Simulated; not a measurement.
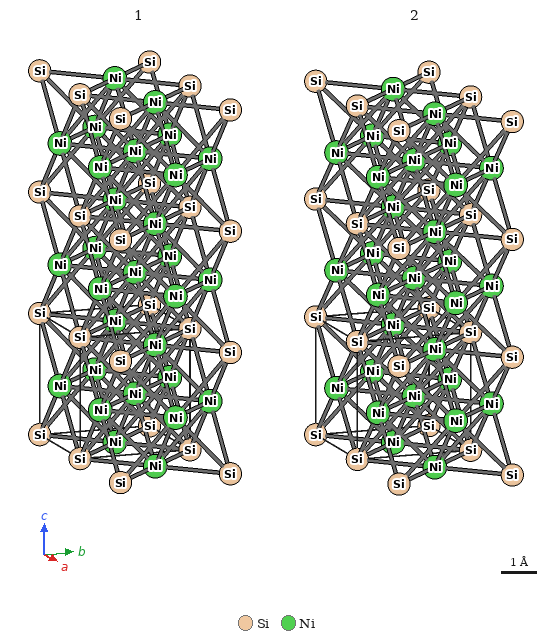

Two geometries of crystalline SiNi3 (set up in Pm-3m): one is the relaxed structure, the other was perturbed away from it. The picture is a ball-and-stick view of the cell of the calculation, repeated 2 × 1 × 3 with one cell outlined, seen slightly off an axis.

Level of theory: DFT PBE, scalar-relativistic, plane waves, PAW. Settings: plane-wave cutoff 420 eV; k-point mesh 14 × 14 × 14; occupations gaussian; smearing width 0.1 eV; no spin polarisation.

Q: Which one is perturbed?

A: Structure 1 is the perturbed one. Biaxial strain in the a–b plane, −3.0 %, is applied. The c axis and the atoms are relaxed. The volume changes by −3.1 %, with a = b 3.506 → 3.401 Å (−3.0 %), c 3.506 → 3.610 Å (+3.0 %). No atom moves by more than 0.005 Å relative to the cell. Among the bonded contacts that change: Ni–Si 2.479 → 2.405 to 2.480 Å, Ni–Ni 2.479 → 2.405 to 2.480 Å. The space group (tolerance 0.01 Å) goes from Pm-3m (No. 221) to P4/mmm (No. 123). Energy change: +21.4 meV per atom. The pressure goes from 0.0 to 7.7 GPa. The principal stresses (compression positive) are 0.0 GPa along c and 11.5 GPa across it. Both are metals.

Wall times with 4 atoms in the input, where recorded: PBE single point, 7.1 s; PBE cell relaxation, 92 s. They ran on one thread of Arm Neoverse V2. The times give a sense of scale, and aren't a controlled comparison. The hosts were shared, so the times are rough. The program was a development build.
